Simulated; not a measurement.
A series of calculations on NiO2

## 1. Relaxation

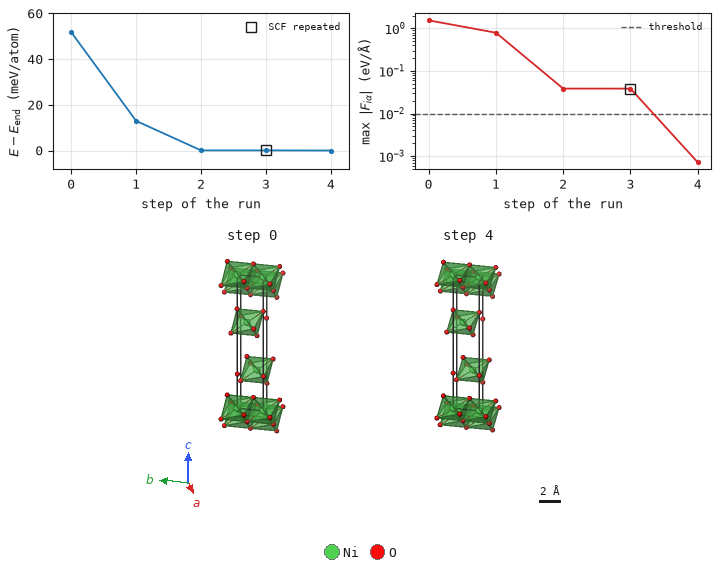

First and last geometry of a relaxation of crystalline NiO2 (set up in C2/m), with the history of the run. The picture is a polyhedral view of the conventional cell (3 times the calculation's cell), seen from a free direction. Lengths and directions refer to the drawn axes.

Case: the database's cell, atoms relaxed.

Theory: DFT PBE+U+D3(BJ), scalar-relativistic, plane waves, PAW. Set-up: plane-wave cutoff 420 eV; k-point mesh 12 × 12 × 6; occupations gaussian; smearing width 0.02 eV; U Ni 6.2 eV; no spin polarisation; atoms relaxed in a fixed cell; force threshold 0.01 eV/Å; at most 40 steps.

> Did the run converge, and what did it change?

It converged. Over 3 accepted moves (4 points after the start) the energy falls by 51.8 meV per atom. The largest force component goes from 1.5 to 0.00071 eV/Å. 1 step only repeated the SCF at the same geometry. The largest moves, 0.096 Å, are those of O atoms. Ni stays in place. The cell stays as it was. Near-neighbour distances that change, for instance: Ni–O 1.952 → 1.883 Å, Ni–O 1.922 → 1.883 Å. Among the angles between lasting bonds that change: O–Ni–O 93.2° → 96.7°, O–Ni–O 86.8° → 83.3°, Ni–O–Ni 93.2° → 96.7°. The space group stays C2/m (No. 12).

## 2. Relaxation

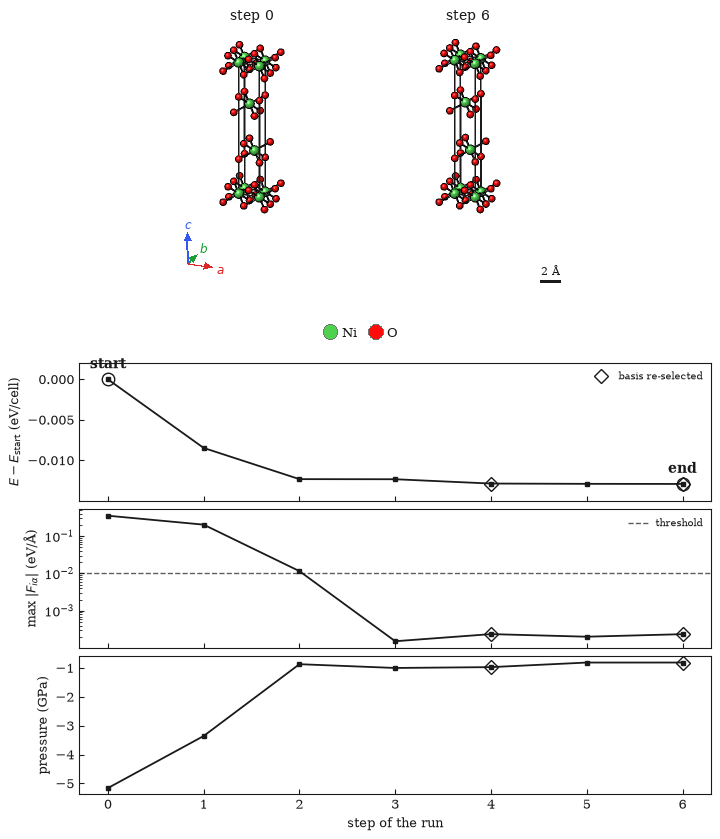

First and last geometry of a relaxation of solid NiO2 (set up in C2/m), with the history of the run. A ball-and-stick model of the conventional cell (3 times the calculation's cell), seen slightly off an axis. Lengths and directions refer to the drawn axes.

Case: volume × 1.03, shape and atoms relaxed.

The calculation used DFT PBE+U+D3(BJ), scalar-relativistic, plane waves, PAW. (plane-wave cutoff 420 eV; k-point mesh 12 × 12 × 6; occupations gaussian; smearing width 0.02 eV; U Ni 6.2 eV; no spin polarisation; cell relaxed at fixed volume; force threshold 0.01 eV/Å; at most 30 steps)

> What do the curves and the structures tell?

It converged. The energy falls by 12.9 meV per cell of the calculation in 4 accepted moves (6 points after the start). Largest force component: 0.35 eV/Å at the start, 0.00023 eV/Å at the end. Pressure: −5.16 GPa at the start and −0.81 GPa at the end. The SCF was repeated twice at an unchanged geometry on a basis and grid sized afresh for the cell, which shifted the energy by 0.5 meV per cell of the calculation at most. The largest moves relative to the cell, 0.026 Å, are those of O atoms. Ni stays in place. The drawn cell changes at constant volume: a = b 2.835 → 2.811 Å (−0.9 %), c 13.651 → 13.886 Å (+1.7 %). Some distances before and after: Ni–O 1.900 → 1.883 Å. The space group (tolerance 0.01 Å) goes from C2/m (No. 12) to R-3m (No. 166).

## 3. A change

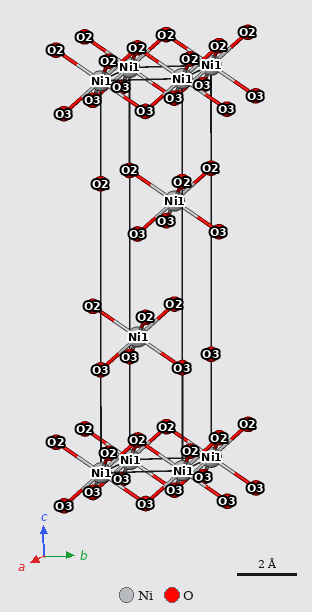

The starting point is crystalline NiO₂ (set up in C2/m). A ball-and-stick model of the conventional cell (3 times the calculation's cell), seen slightly off an axis. Lengths and directions refer to the drawn axes.

Theory: DFT PBE+U+D3(BJ), scalar-relativistic, plane waves, PAW. Set-up: plane-wave cutoff 420 eV; k-point mesh 12 × 12 × 6; occupations gaussian; smearing width 0.02 eV; U Ni 6.2 eV; no spin polarisation.

The variant: The volume is changed by −9.0 %. The cell's shape and the atoms are relaxed at that volume.

The input:
```yaml
crystal:
  lattice:
    - [2.3942656275, -1.3823350427, -0.0047758158]
    - [2.3942656275, 1.3823350427, -0.0047758158]
    - [-1.5877568278, 0.0, 4.2315196851]
  atoms:
    - { symbol: Ni, position: [0.0, 0.0, 0.0] }
    - { symbol: O, position: [0.7410884681, 0.7410884681, 0.2232648483] }
    - { symbol: O, position: [0.2589115319, 0.2589115319, 0.7767351517] }
basis:
  ecutwfc: 420
kpoints:
  mp_grid: { grid: [12, 12, 6] }
hamiltonian:
  xc: pbe
  dispersion: d3bj
  hubbard: { sites: [{ species: Ni, l: d, u_eff: 6.2 }] }
scf:
  occupations: { method: gaussian, width: 0.02 }
output:
  forces: true
  stress: true
  eigenvalues: true
relax:
  adjacent_minimum: "off"
  f_tol: 0.01
  max_steps: 30
  cell: { stress_tol: 0.1, fix: [volume] }
```

Command:
```bash
dft run input.yaml --threads 1 --pin off --max-ram 2560MiB --backend cpu --events-out ev --progress --plain --runs-dir out
```

Q: What does the calculation give for the changed structure?

A: Energy change: +13.8 meV per atom. Pressure: 0.0 GPa before, 5.9 GPa after. The drawn cell changes as follows: a = b 2.808 → 2.785 Å (−0.8 %), c 13.517 → 12.500 Å (−7.5 %), α 90.1° → 90.0°, β 89.9° → 90.0°; the volume changes by −9.0 %. The largest moves relative to the cell, 0.071 Å, are those of O2 and O3. O3 goes along −c. Ni stays in place. Among the bonded contacts that change: Ni–O 1.881 → 1.870 Å. The space group (tolerance 0.01 Å) goes from C2/m (No. 12) to R-3m (No. 166).

The changed structure in the same view:

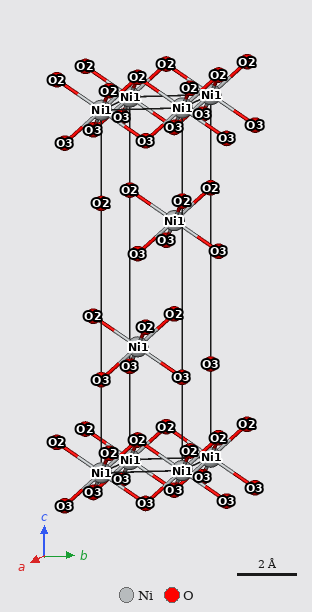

Wall-clock times with 3 atoms in the input: PBE+U+D3(BJ) relaxation, 32 s; PBE+U+D3(BJ) single point, 32 s; PBE+U+D3(BJ) fixed-volume relaxation (2 runs), 42 to 55 s each. They ran on one thread of Intel Xeon 6975P-C (Granite Rapids). Each time covers all that its run computed. The hosts were shared, so the times are rough. The program was a development build.
